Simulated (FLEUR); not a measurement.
System: As, space group Cmce (No. 64).

Starting cell:
```yaml
crystal:
  lattice:
    - [1.82500, -5.50000, 0.00000]
    - [1.82500, 5.50000, 0.00000]
    - [0.00000, 0.00000, 4.47000]
  atoms:
    - { symbol: As, position: [0.39000, 0.61000, 0.56000] }
    - { symbol: As, position: [0.89000, 0.11000, 0.94000] }
    - { symbol: As, position: [0.61000, 0.39000, 0.44000] }
    - { symbol: As, position: [0.11000, 0.89000, 0.06000] }
```

Calculation (FLEUR MaX-R8.1 (later development tree)): all-electron LAPW DFT, no spin polarisation; energies at scaled volumes of the given cell, shape and fractions fixed, counted from the fit's minimum, third-order Birch-Murnaghan fit. Level: PBEsol.

```
         setting                          value
          k mesh                          8×8×6
     occupations                    Fermi–Dirac
  smearing width                        0.05 eV
      potentials                   all electron
program settings  basis FLAPW, kmax 4.67 1/bohr
```

What does the calculation give for the energy against volume? The volume takes the values 21.09, 21.54, 21.99, 22.43, 22.88, 23.33, 23.78 Å³/atom.

A third-order Birch–Murnaghan fit gives V0 = 22.34 Å³/atom, B0 = 70.7 GPa and B′ = 4.1. The energy is 17.12 meV/atom at volume 21.09 Å³/atom and 18.37 meV/atom at 23.78 Å³/atom; the lowest computed point is at volume 22.43 Å³/atom (0.08 meV/atom).

```csv
volume (Å³/atom),energy (meV/atom)
21.09,17.12
21.54,6.82
21.99,1.28
22.43,0.08
22.88,2.77
23.33,9.00
23.78,18.37
```

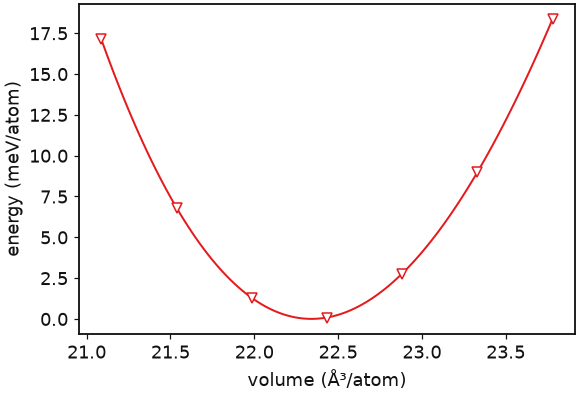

Limits of the calculation: the atomic fractions, and in a volume scan the shape, are frozen while scaling, which makes layered, chain and framework solids too stiff.
